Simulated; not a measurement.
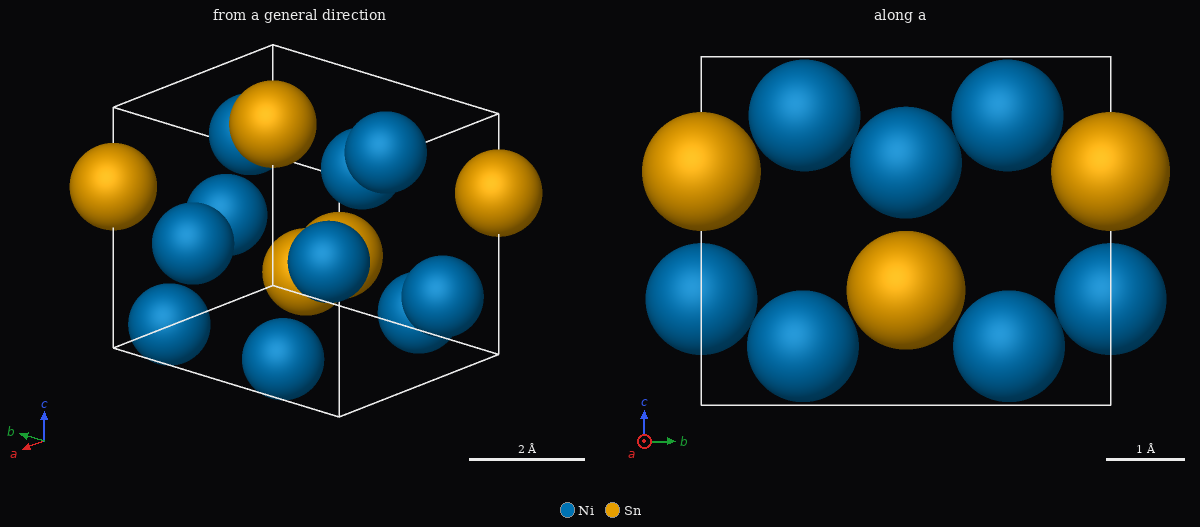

The crystal in a spheres-only representation, seen from a general direction and along the a axis. Thin lines show the conventional unit cell, with boundary atoms drawn in all their periodic places.

Cell constants: a = 4.225 Å, b = 5.278 Å, c = 4.497 Å, α = 90.00°, β = 90.00°, γ = 90.00°.

> What ratio of elements does the structure have?

Ni3Sn. The cell holds 6 Ni, 2 Sn, counting shared atoms by their share.

> Determine the space group.

Pmmn (No. 59), with Ni on 4e, Ni on 2b and Sn on 2a.

Starting structure: a structure listed in the Materials Project. Earlier steps of the study may have refined or changed the cell and positions. It was set up as input for a calculation with the program.

Run time: the PBE single point behind this (8 atoms in its input) lasted 0.11 s of wall time on 2 threads of Intel Xeon at 2.7 GHz, with a peak memory of 0.097 GiB. The host was shared, and the program was a development build.
